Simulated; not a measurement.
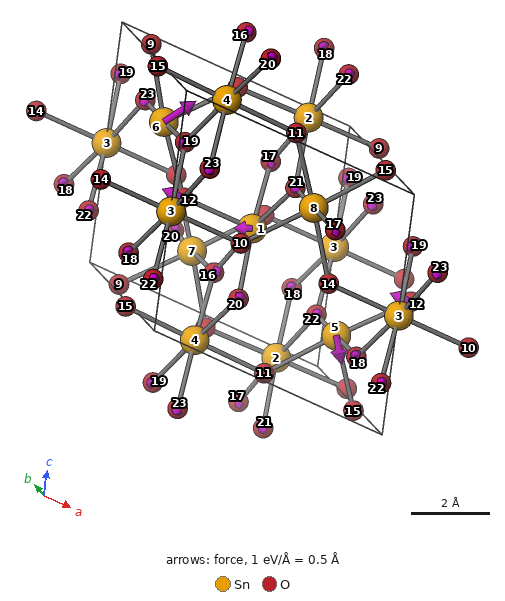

Starting geometry of a defect cell of composition Sn$_{8}$O$_{15}$ (cell charge +1) with the computed forces as purple arrows. A ball-and-stick model of the cell of the calculation (origin shifted), seen slightly off an axis.

The calculation used DFT PBE, scalar-relativistic, plane waves, PAW. (plane-wave cutoff 420 eV; k-point mesh 3 × 3 × 3; occupations gaussian; smearing width 0.02 eV; collinear spin; atoms relaxed in a fixed cell; force threshold 0.03 eV/Å; at most 40 steps)

Is this structure relaxed? If not, where do the atoms go?

It isn't relaxed: the largest force vector, on a Sn atom, is 2.01 eV/Å. The final displacements follow the starting forces only in part (cosine between the two patterns 0.80). Over 3 accepted moves (4 points after the start) the energy falls by 0.551 eV per cell of the calculation. Largest force component: 1.7 eV/Å at the start, 0.016 eV/Å at the end. 1 step only repeated the SCF at the same geometry. The largest moves, 0.21 Å, are those of Sn and O atoms. Largest moves by element: Sn 0.21 Å, O 0.21 Å. The lattice vectors keep their values. Near-neighbour distances that change, for instance: O–Sn 2.111 → 2.021 Å, O–Sn 2.124 → 2.065 Å, O–Sn 2.078 → 2.021 Å, O–Sn 2.107 → 2.059 Å. Among the angles between lasting bonds that change: Sn–O–Sn 97.2° → 115.3°, O–Sn–O 175.3° → 164.6°, Sn–O–Sn 131.3° → 122.3°. The program noted that the starting moments weren't kept.

Limits of the set-up: the periodic images lie only 6.8 Å apart, so the values are limited by the cell's size; the cell is charged, on a uniform background, and energies carry no finite-size correction.

Timing: the PBE relaxation behind this (23 atoms in its input) took 4.1 min (wall time) on 8 threads of Arm Neoverse V1, with a peak memory of 2.1 GiB. Launch command: `dft run input.yaml --threads 8 --pin off --max-ram 16384MiB --backend cpu --events-out ev --progress --plain --runs-dir out`. The host was shared with other jobs. The program was a development build.
